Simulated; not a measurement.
Ag

```xyz
2
Lattice="2.9307 0.0000 0.0000 -1.4653 2.5380 0.0000 0.0000 0.0000 4.8093" Properties=species:S:1:pos:R:3 pbc="T T T"
Ag    0.0000    1.6920    1.2023
Ag    1.4653    0.8460    3.6070
```

Space group P6₃/mmc.

Level of theory: DFT PBE, scalar-relativistic, plane waves, PAW.

> What will maps of the valence pseudo-density and electron localisation function show?

Ag–Ag (2.93 Å): ρ is about 0.2 e/Å³ halfway; the ELF is about 0.15 at the midpoint: no shared electron pair shows on this line.

> Does the calculation make it a metal, or give it a gap?

It has no gap at the Fermi level in this calculation.

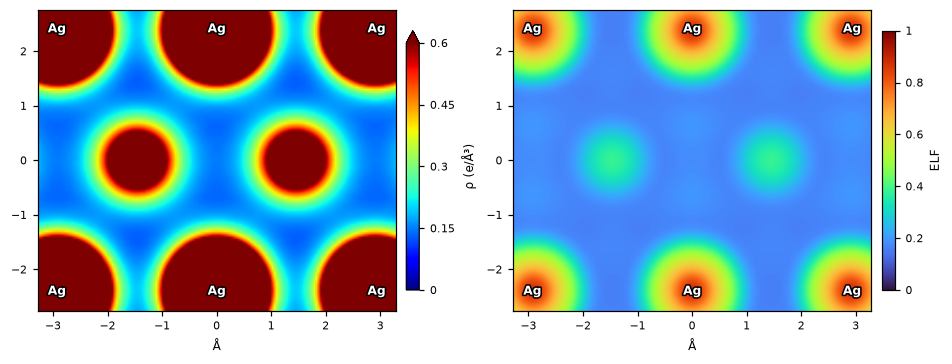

Computed valence pseudo-density and electron localisation function on the (010) plane of the conventional cell, in this order. Atoms just off the plane (Ag, 0.8 Å away) can leave unmarked features too.

The density is the valence pseudo-density of a PAW calculation; it isn't the true density close to the nuclei.

Cost: the PBE cell relaxation behind this (2 atoms in its input) took 20 s of wall time on one thread of Intel Xeon 6975P-C (Granite Rapids), with a peak memory of 0.46 GiB. The host was shared, so the time is rough. The program was a development build.
